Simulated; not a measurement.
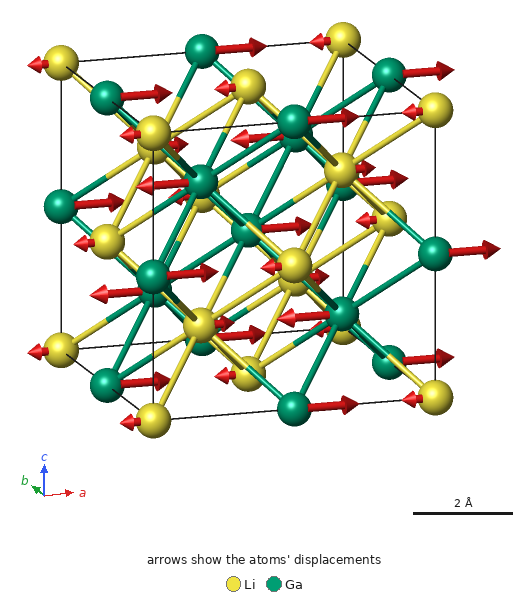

The lowest optical mode of solid LiGa, space group Fd-3m (No. 227), at the zone centre. The red arrows are the displacements of the atoms (eigenvector over the root of the mass), of arbitrary overall length and sign. The picture is a ball-and-stick view of the conventional cell (4 times the calculation's cell), seen slightly off an axis. Lengths and directions refer to the drawn axes.

All numbers below come from DFT LDA, scalar-relativistic, plane waves, PAW. Settings: plane-wave cutoff 420 eV; k-point mesh 12 × 12 × 12; occupations fermi dirac; smearing width 0.15 eV; no spin polarisation.

The frequencies depend somewhat on the k-mesh and the smearing.

Is this crystal at a minimum with respect to the drawn distortion?

Answer. Yes: this softest mode has a real frequency, and so have all others here. That speaks for this wave vector alone: the rest of the zone isn't judged here. This is the T₂g mode (triply degenerate; one member of the set is drawn) at 22.6 meV, the lowest optical level, Raman-active by symmetry. All motion is along a; atoms of one kind move against one another, with no net shift of any sublattice; the kinetic energy is shared as Ga 98 %, Li 2 %.

Run time: a run of the LDA phonon calculation behind this took 55 s of wall time on one thread of Arm Neoverse V2, with a peak memory of 0.89 GiB. The command was `dft run input.yaml --threads 1 --pin off --max-ram 3072MiB --backend cpu --events-out ev --progress --plain --runs-dir out`. The host was shared with other jobs. The program was a development build.
